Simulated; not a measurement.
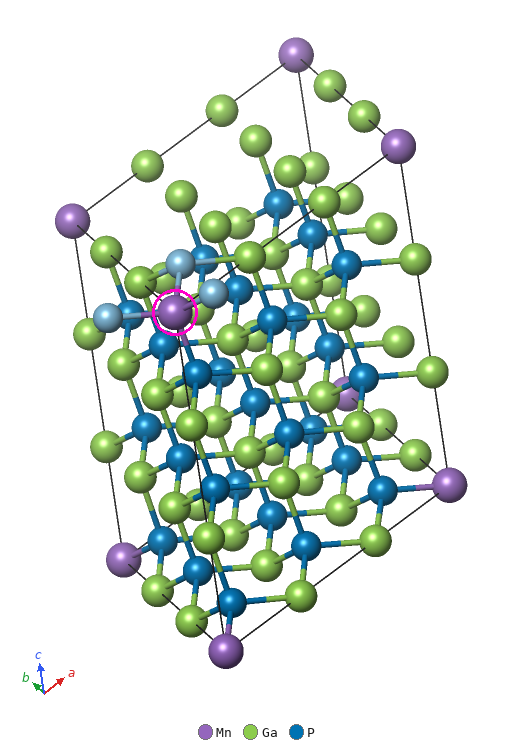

We look at a ball-and-stick model of the crystal slightly off an axis. Thin lines show the simulation cell, with boundary atoms drawn in all their periodic places. The neighbours of the ringed atom that lie outside the box are added in fainter colours.

Bond cut-offs: Ga–P up to 2.97 Å, Mn–P up to 2.90 Å (cut-off distances).

The composition is MnGa$_{26}$P$_{27}$.

What are the neighbours of Ga?

Answer. Each Ga has four P in a tetrahedral arrangement.

Which atom does the ring mark, and what are its neighbours?

Answer. It is the only manganese atom in the cell, bonded to four P in a tetrahedral arrangement.

What is the topology of the bonding, in broad terms?

Answer. The bonds build a three-dimensional framework.

Its origin is a structure as deposited in the Crystallography Open Database, repeated into a supercell with a point defect put in. The atoms were relaxed in a fixed cell with the program, DFT, PBE, plane-wave PAW, scalar-relativistic.

Time and hardware: a run of the calculation behind this (54 atoms in its input) took 9.9 min of wall time on 4 threads of Arm Neoverse V2, with a peak memory of 7.8 GiB. The host was shared, and the program was a development build.
